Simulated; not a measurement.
**Mending a geometry relaxation on Ni**

System: Ni (Cmcm, 2 atoms in the cell).
Method of run A: DFT, LDA, plane waves, PAW, PAW set soft_1.

The structure derives from a Materials Project entry. Text and figures count atoms from 1; the logs count them from 0 in places.

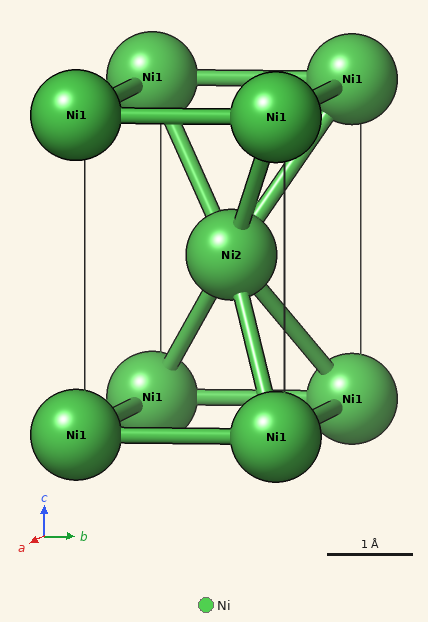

The starting structure (ball-and-stick view of the cell of the calculation, seen slightly off an axis; atoms are numbered from 1 in the order of the input).

### The input, run A
```yaml
crystal:
  lattice:
    - [-1.3590661858, 1.3590661858, 1.3590661858]
    - [1.3590661858, -1.3590661858, 1.3590661858]
    - [2.7181323716, 2.7181323716, 0.0]
  atoms:
    - { symbol: Ni, position: [0.0315555098, -0.0315555098, 0.0] }
    - { symbol: Ni, position: [0.4684444902, 0.5315555098, 0.5] }
basis:
  ecutwfc: 520.0
kpoints:
  mp_grid: { grid: [20, 20, 12] }
hamiltonian:
  xc: lda
  pseudopotentials: { kind: paw, paw: { folder: soft_1 } }
scf:
  occupations: { method: gaussian, width: 0.15 }
  convergence: { dr2_threshold: 0.0 }
  max_iter: 80
output:
  forces: true
  eigenvalues: true
  stress: true
relax:
  adjacent_minimum: "off"
  f_tol: 0.01
  max_steps: 50
```

Launched with:
```bash
dft run input.yaml --threads 2 --pin off --max-ram 4096MiB --backend cpu --events-out ev --progress --plain --runs-dir out
```

Hardware: 2 threads of Arm Neoverse N1, 98 GiB of memory available, shared host.

### Output (run A)
```
Error: invalid value for `scf.convergence.dr2_threshold`: must be finite and > 0; got 0 eV
```

Diagnose this run and give a change of the input that cures it.

Answer. This input holds a deliberate fault: a threshold that can't be met (`scf.convergence.dr2_threshold`). The program refused the input: “invalid value for `scf.convergence.dr2_threshold`: must be finite and > 0; got 0 eV”

A run of the same system that converges differs from this input as follows (lines with − go, lines with + come):
```diff
-  convergence: { dr2_threshold: 0.0 }
-  max_iter: 80
```

### Output, shortened to warnings, some set-up lines, iterations and results (run B)
```
Warning: [file] the record states the generating functional pbe (its physics header spells it `PBE`), which answers neither for hamiltonian.xc's functional nor for the lda family's — results may be inconsistent (PPs are generated against a specific XC)
Warning: output.stress: scf.convergence.dr2_threshold = 1e-7 eV (the SCF's general default) is looser than the 2e-10 eV advised for a printed stress (1e-10 eV for each atom of the cell: 2). What an SCF threshold leaves in a stress goes as its square root, and in the free energy as the threshold itself, and one threshold admits the most on a small cell: of the crystals measured, under no hybrid …
Basis set: ecut = 520 eV, 525 PW (Γ)
Symmetry: 8 space group operations
k-points: 777 of 4800
Initial density: superposition of atomic densities (chi_scale 0.1, normalization cell)
[...]
SCF iter   1: F=—  HF=-11546.665047 eV  |F-HF|=—  |Δ(HF+E_count)|=         —  Δρ=2.78e-2  dr2=4.00e-2  ethr=3.10e-3  ⟨swp⟩=4.8  Hψ=64736  notcnv=0
SCF iter   2: F=—  HF=-11546.595528 eV  |F-HF|=—  |Δ(HF+E_count)|=   6.95e-2  Δρ=1.22e-2  dr2=7.22e-3  ethr=1.11e-4  ⟨swp⟩=2.1  Hψ=38774  notcnv=0
SCF iter   3: F=—  HF=-11546.579488 eV  |F-HF|=—  |Δ(HF+E_count)|=   1.60e-2  Δρ=1.25e-3  dr2=1.81e-4  ethr=2.01e-5  ⟨swp⟩=2.0  Hψ=33587  notcnv=0
SCF iter   4: F=—  HF=-11546.579824 eV  |F-HF|=—  |Δ(HF+E_count)|=   3.36e-4  Δρ=1.24e-3  dr2=1.27e-4  ethr=5.02e-7  ⟨swp⟩=2.0  Hψ=31235  notcnv=0
SCF iter   5: F=—  HF=-11546.579779 eV  |F-HF|=—  |Δ(HF+E_count)|=   4.56e-5  Δρ=2.38e-4  dr2=5.47e-6  ethr=3.52e-7  ⟨swp⟩=2.1  Hψ=25603  notcnv=0
[... 14 lines ...]
SCF iter   4: F=—  HF=-11546.580066 eV  |F-HF|=—  |Δ(HF+E_count)|=   1.68e-8  Δρ=5.14e-5  dr2=1.31e-7  ethr=9.06e-9  ⟨swp⟩=2.5  Hψ=30147  notcnv=0
SCF iter   5: F=-11546.580066 eV  HF=-11546.580066 eV  |F-HF|=1.92e-9  |Δ(HF+E_count)|=   5.53e-9  Δρ=1.00e-5  dr2=5.47e-9  ethr=3.64e-10  ⟨swp⟩=2.5  Hψ=28095  notcnv=0
SCF iter   6: F=-11546.580066 eV  HF=-11546.580066 eV  |F-HF|=2.51e-10  |Δ(HF+E_count)|=  6.06e-10  Δρ=1.92e-6  dr2=2.14e-10  ethr=1.52e-11  ⟨swp⟩=2.7  Hψ=68339  notcnv=0
SCF 3 converged in 6 iterations: F = -11546.580066 eV  dr2 = 2.14e-10
relax step   3: F+E_penalty+E_count = -11546.58006609 eV  Δ(F+E_penalty+E_count) = -2.605e-4 eV  max|allowed force component| = 1.294e-3 eV/Å  Δτ_max = 0.0152 Å  (6 SCF …
SCF converged after 6 iterations
Free energy (F): -11546.580066 eV
Harris-Foulkes:  -11546.580066 eV  (|F-HF|=2.51e-10)
Internal energy: -11546.535981 eV  (E = F + TS)
E sigma→0 (E₀):  -11546.558024 eV
Entropy (-TS):   -0.044085 eV (-22.043 meV/atom)
Fermi energy:    19.179934 eV
--- Per-component energies (eV) ---
  E_band       = -521.760246
  E_kinetic    = 684.057449
  E_local      = -5221.439225  (includes V_loc(G=0)·N_el)
  E_nonlocal   = -223.264076
  E_hartree    = 2864.913048
  E_xc         = -225.901451
  E_vxc        = -293.048862  (∫ρ·V_xc dr)
  E_paw        = -3180.465988  (= ΣΔE_a)
  E_vpaw       = -1197.893478  (= ΣTr[D̂ρ^β])
  E_aug_tail   = 0.000764  (compensation charges beyond the density's cutoff)
  E_ewald      = -6245.304744
  E_core_change = 0.868242  (= ΣΔE_core)
  E_smearing   = -0.044085  (= −TS)
  E_closure    = 0.000000  (closes the sum)
  Σ components = -11546.580066   (vs F -11546.580066, Δ=0.00e0)
--- Forces (eV/Å), atoms counted from 1 ---
  atom   1  Ni     0.00129362    -0.00129362     0.00000000
  atom   2  Ni    -0.00129362     0.00129362     0.00000000
  max |Σ_I F_I| component: 0.00e0 eV/Å
--- Stress (GPa, compression-positive) ---
        0.967840      -1.178740       0.000000
       -1.178740       0.967840       0.000000
        0.000000       0.000000      -0.991933
  P = ⅓ Tr σ = 0.3146 GPa (3.146 kbar)
--- Relaxed structure (3 steps of the walk, 3 accepted, 0 SCFs on fresh bases) ---
  F+E_penalty+E_count = -11546.58006609 eV   max|allowed force component| = 1.294e-3 eV/Å
  atoms:
    - { symbol: Ni, position: [0.027379586600431605, -0.027379586600431605, 0.0] }
    - { symbol: Ni, position: [0.4726204133995684, 0.5273795866004316, 0.5] }
```

### The two runs side by side

| quantity | run A | run B |
| --- | --- | --- |
| outcome | refused | converged |
| free energy per atom (eV) | – | −5773.2900 |
| gap on the mesh (eV) | – | 0.00 |
| pressure (GPa) | – | 0.31 |
| volume per atom (Å³) | – | 10.04 |
| largest force (eV/Å) | – | 0.002 |
| SCF iterations | – | 18 |
| irreducible k-points | – | 777 |

Notes on run B: The program warns: the PAW datasets were made with another functional; the SCF threshold is looser than advised for the printed stress. The run has no spin polarisation, so a magnetic state may lie lower.
